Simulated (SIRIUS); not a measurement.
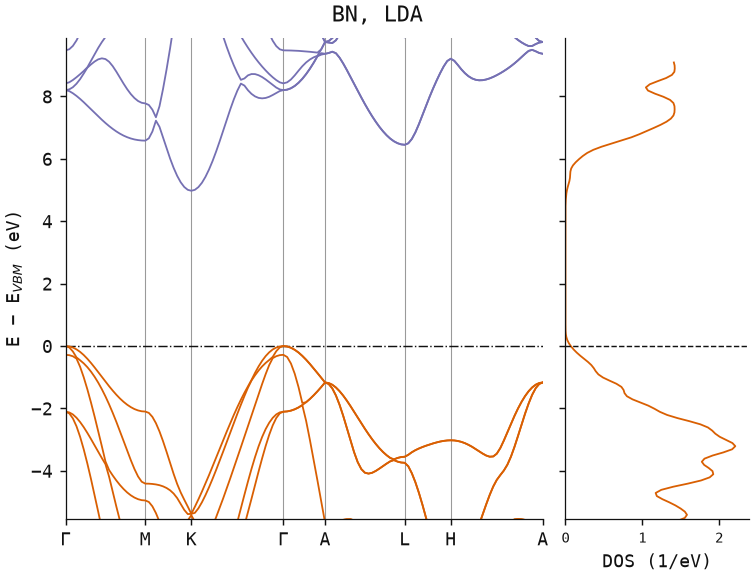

Band structure and density of states. Energies are counted from the top of the valence band. The path runs straight from each named point to the next. The DOS curve is built from the levels of the k mesh with Gaussians 0.55 eV wide, which also blur the band edges; ripples of that width can come from the mesh.

> What lattice type does the k path imply?

A hexagonal (primitive) lattice: the path Γ–M–K–Γ–A–L–H–A runs through the special points of its Brillouin zone.

System: wurtzite BN, space group P6_3mc (No. 186), 4 atoms in the cell; a = 2.554 Å, c = 4.227 Å (hexagonal axes).

Level of theory: LDA, all-electron FP-LAPW, no spin polarisation, no spin-orbit coupling, 12×12×6 k mesh; code SIRIUS.

> Metal, semiconductor or insulator, and what is the gap?

The bands leave a gap. The gap along this path is 4.98 eV and indirect, from the valence-band top at Γ to the conduction-band bottom at K; the smallest direct gap is 8.11 eV, between Γ and M.

> How much do the top valence band and the lowest conduction band disperse along the path?

The top valence band spans 5.4 eV and the lowest conduction band 4.5 eV.

> How many bands meet at the valence-band top?

Two bands meet at the valence-band top at Γ: it is doubly degenerate (spin aside).

> What are the direct gaps at L, Γ and M?

The direct gaps are 10.00 eV at L, 8.20 eV at Γ and 8.69 eV at M.

LDA, GGA and most meta-GGA functionals understate gaps. The usual form of BN is layered hexagonal.

A run of the LDA band structure behind this (4 atoms in its input) took 1.7 min (wall time) on one thread of Intel Xeon 6975P-C (Granite Rapids). The host was shared, so the time is rough.
